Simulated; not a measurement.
Consider EuMg2Sb2.

```
Eu Sb Mg
1.0
     4.66349    0.00000    0.00000
    -2.33174    4.03870    0.00000
     0.00000    0.00000    7.67216
Eu Sb Mg
1 2 2
Direct
  0.00000 0.00000 0.00000
  0.33333 0.66667 0.25290
  0.66667 0.33333 0.74710
  0.66667 0.33333 0.36920
  0.33333 0.66667 0.63080
```

Space group P-3m1; no Hubbard U on the f states and no spin–orbit coupling; spin-polarised.

Theory: Kohn-Sham DFT of a periodic cell, PBE, built-in PAW.

Question: Predict the valence pseudo-density, electron localisation function and spin density between the atoms.

Answer: Mg–Sb (2.84 Å): ρ is about 0.26 e/Å³ halfway; the ELF peaks at about 0.75 in the valence shell of Sb, 1.5 Å from its nucleus, and is about 0.75 at the midpoint.
Eu–Sb (3.32 Å): ρ at the midpoint is about 0.16 e/Å³; the ELF peaks at about 0.65 in the valence shell of Sb, 1.4 Å from its nucleus, and drops to about 0.10 between the two atoms.
Mg–Sb (2.90 Å): ρ is about 0.24 e/Å³ halfway, with its minimum of 0.16 e/Å³ about 1.1 Å from Mg; the ELF peaks at about 0.75 in the valence shell of Sb, 1.5 Å from its nucleus, and is about 0.75 at the midpoint.
The largest spin moments sit on Eu: +6.9 μB in one cell of 5 atoms: parallel main moments, as the calculation's own cell holds one site of this kind. The cell of the calculation (5 atoms) carries 7.0 μB of net spin moment.

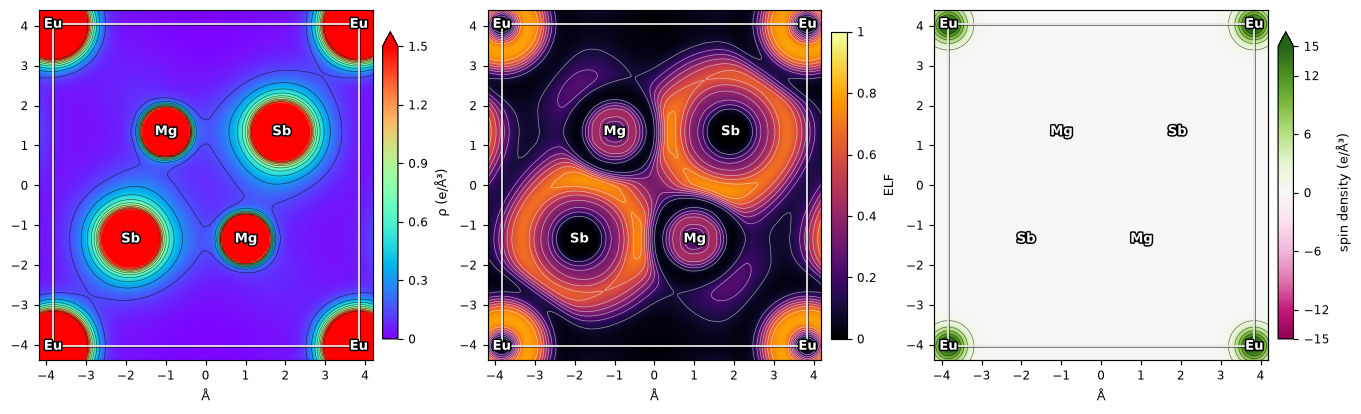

Computed valence pseudo-density, electron localisation function and spin density on the (110) plane of the conventional cell, in this order. 

The density is the valence pseudo-density of a PAW calculation; it isn't the true density close to the nuclei.

Run time: the PBE single point behind this (5 atoms in its input) took 40 s of wall time on 2 threads of Arm Neoverse N1, with a peak memory of 0.6 GiB. Launch command: `dft run input.yaml --threads 2 --pin off --max-ram 5120MiB --backend cpu --events-out ev --progress --plain --runs-dir out`. The host was shared, and the program was a development build.
